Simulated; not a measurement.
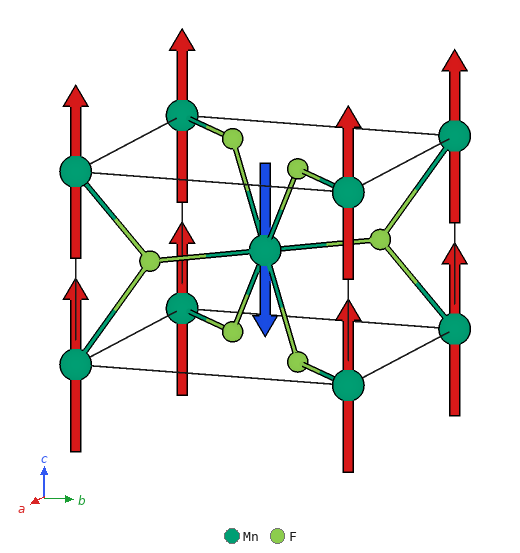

Shown here is a ball-and-stick view of the crystal, taken slightly off an axis. One simulation cell is framed, with atoms on its boundary repeated. Arrows are the site magnetic moments above 0.25 μB (those induced on non-metal atoms are left out); longer means larger, and red and blue are up and down (without spin-orbit coupling the axis itself is arbitrary).

This is the state reached for MnF₂. Run with DFT r2SCAN, scalar-relativistic, plane waves, PAW and these settings: a cutoff energy of 500 eV, k-grid 6×6×8, Gaussian smearing of 0.05 eV, collinear spins.

**Read the magnetic state from the picture.**

Antiferromagnetic (within this cell). Site moments: 1 Mn +4.3 μB and 1 Mn −4.3 μB. The net spin moment of the whole cell is 0.0 μB.

Starting structure: a structure as deposited in the Crystallography Open Database. The cell was then strained or its atoms displaced on purpose. The program was used for an electronic-structure calculation on it.

The r2SCAN single point behind this (6 atoms in its input) took 23 s of wall time on 4 threads of Intel Xeon Platinum 8488C (Sapphire Rapids), with a peak memory of 1 GiB. The host was shared with other jobs. The program was a development build.
